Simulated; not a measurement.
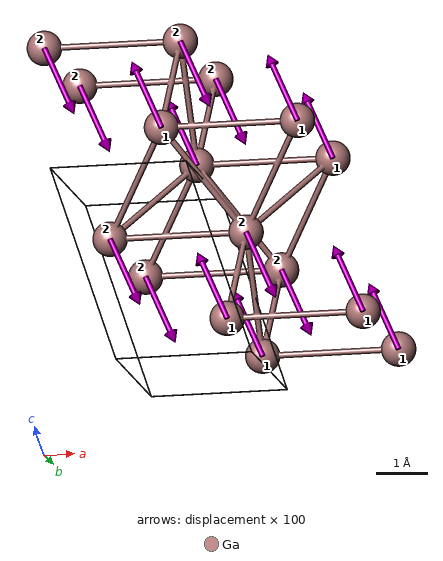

This is a relaxation of solid Ga (set up in P2_1/m). The starting structure is drawn; purple arrows show the displacements (the part carried along by the change of the cell is left out), magnified 100 times.

A ball-and-stick model of the cell of the calculation, repeated 2 × 2 × 2 with one cell outlined, seen from a free direction.

All numbers below come from DFT LDA, scalar-relativistic, plane waves, PAW.

Input file:
```yaml
crystal:
  lattice:
    - [2.7784220849, 0.0, 0.0]
    - [0.0, 3.28160879, 0.0]
    - [-1.3434310986, 0.0, 3.9902731763]
  atoms:
    - { symbol: Ga, position: [0.86540373, 0.25, 0.22983317] }
    - { symbol: Ga, position: [0.13459627, 0.75, 0.77016683] }
basis:
  ecutwfc: 420
kpoints:
  mp_grid: { grid: [16, 12, 10] }
hamiltonian:
  xc: lda
scf:
  occupations: { method: gaussian, width: 0.1 }
output:
  forces: true
  stress: true
  eigenvalues: true
relax:
  adjacent_minimum: "off"
  f_tol: 0.005
  max_steps: 80
  cell: { stress_tol: 0.05 }
```

Q: What happened in the run?

A: The largest moves relative to the cell, 0.015 Å, are those of Ga1 and Ga2. Ga1 goes along +c. The volume changes by −4.8 %, with a 2.778 → 2.691 Å (−3.2 %), b 3.282 → 3.293 Å (+0.3 %), c 4.210 → 4.130 Å (−1.9 %), β 108.6° → 108.8°. Among the contacts that change: Ga1–Ga1 2.778 → 2.691 Å, Ga1–Ga2 2.710 → 2.657 Å, Ga1–Ga2 (another image) 2.838 → 2.802 Å, Ga1–Ga2 (another image) 2.814 → 2.803 Å. The space group, which depends on the tolerance, stays P2_1/m (No. 11). After 5 accepted moves (6 points after the start) the energy has fallen by 11.3 meV per atom. Largest force component: 0.07 eV/Å at the start, 0.0023 eV/Å at the end. The pressure goes from −2.87 to −0.01 GPa. At 1 point the geometry stayed and the basis and grid were re-selected for the new cell (energy shift of 0.2 meV per atom at most each time). The run took of the order of 2.9 core-minutes on a shared host.
